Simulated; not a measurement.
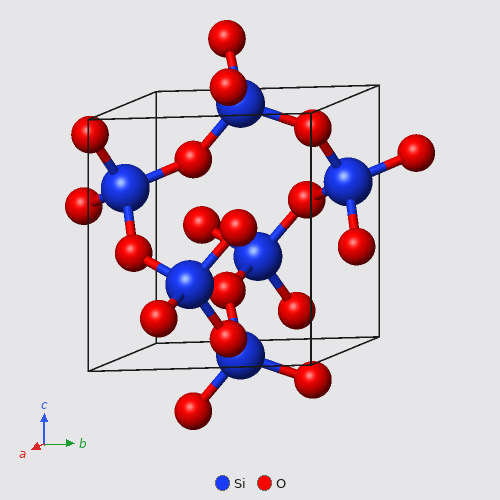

The system is SiO2 (P3_221, No. 154; 9 atoms in the cell); the picture shows the reference structure. The energy is mapped over two homogeneous strains (x along [1 0 0], y along [1 2 0], z along [0 0 1] of the conventional cell). First axis: engineering shear strain xy. Second axis: equal normal strain along x and y. Nothing is relaxed (fractional coordinates fixed). Grid: 7 × 7 points; 28 points were computed and 21 follow by symmetry. Points are written as (first, second). Energies are in meV/atom, from the lowest grid point. These are results of DFT LDA+D3(BJ), scalar-relativistic, plane waves, PAW, not measurements. Settings: cutoff 520 eV, k-mesh 6×6×4 in the order of the run's cell vectors, gaussian smearing 0.05 eV, no spin polarisation.

Its coordinates:

```xyz
9
Lattice="4.7582 0.0000 0.0000 -2.3791 4.1207 0.0000 0.0000 0.0000 5.2868" Properties=species:S:1:pos:R:3 pbc="T T T"
Si    2.1691    0.0000    3.5246
Si   -1.0846    1.8785    1.7623
Si    1.2945    2.2422    0.0000
O     0.4148    1.6714    1.2255
O     0.7242    3.6443    4.7500
O    -1.1390    2.9258    2.9877
O     1.2401    1.1950    4.0614
O     2.7939    2.4493    0.5368
O     3.1033    0.4765    2.2991
```

The input of one point:

```yaml
crystal:
  lattice:
    - [4.7582084441, 0.0, 0.0]
    - [-2.379104222, 4.1207293891, 0.0]
    - [0.0, 0.0, 5.2868446227]
  atoms:
    - { symbol: Si, position: [0.4558721286, 0.0, 0.6666666667] }
    - { symbol: Si, position: [0.0, 0.4558721286, 0.3333333333] }
    - { symbol: Si, position: [0.5441278714, 0.5441278714, 0.0] }
    - { symbol: O, position: [0.2899859244, 0.4056139689, 0.2317931497] }
    - { symbol: O, position: [0.5943860311, 0.8843719556, 0.8984598164] }
    - { symbol: O, position: [0.1156280444, 0.7100140756, 0.565126483] }
    - { symbol: O, position: [0.4056139689, 0.2899859244, 0.7682068503] }
    - { symbol: O, position: [0.8843719556, 0.5943860311, 0.1015401836] }
    - { symbol: O, position: [0.7100140756, 0.1156280444, 0.434873517] }
basis:
  ecutwfc: 520.0
kpoints:
  mp_grid: { grid: [6, 6, 4] }
hamiltonian:
  xc: lda
  pseudopotentials: { kind: paw, paw: { folder: soft_1 } }
  dispersion: d3bj
scf:
  occupations: { method: gaussian, width: 0.05 }
output:
  forces: true
  stress: true
  eigenvalues: true
  write_density: true
  write_potential: true
  elf: true
  volumetric_format: npy
```

Range: engineering shear strain xy from −30 to 30 %; equal normal strain along x and y from −15 to 15 %.

> Predict the map.

The lowest grid point is at (0 %, 0 %). No other kind of well shows on this grid. The highest grid point, (−30 %, −15 %), lies 2243 meV/atom above the lowest. Round the minimum the two coordinates are nearly uncoupled. The gap on the k-mesh is 6.0 eV at the lowest point and runs from 2.2 to 8.1 eV over the map.

| second ↓, first → | −30 | −20 | −10 | 0 | 10 | 20 | 30 |
| --- | --- | --- | --- | --- | --- | --- | --- |
| 15 | 769 | 656 | 590 | 569 | 590 | 656 | 769 |
| 10 | 550 | 399 | 311 | 282 | 311 | 399 | 550 |
| 5 | 436 | 235 | 118 | 79 | 118 | 235 | 436 |
| 0 | 474 | 207 | 51 | 0 | 51 | 207 | 474 |
| −5 | 728 | 374 | 167 | 99 | 167 | 374 | 728 |
| −10 | 1281 | 812 | 538 | 448 | 538 | 812 | 1281 |
| −15 | 2243 | 1623 | 1261 | 1142 | 1261 | 1623 | 2243 |

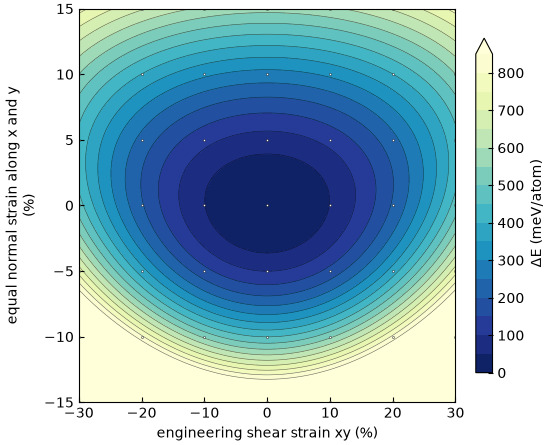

Drawn: filled contours, dots at the grid points, one colour for all values above the top of the scale. Between grid points the surface is interpolated.

The whole map (28 points run) took 14 min on 2 threads of Arm Neoverse N1, with other jobs on the host.
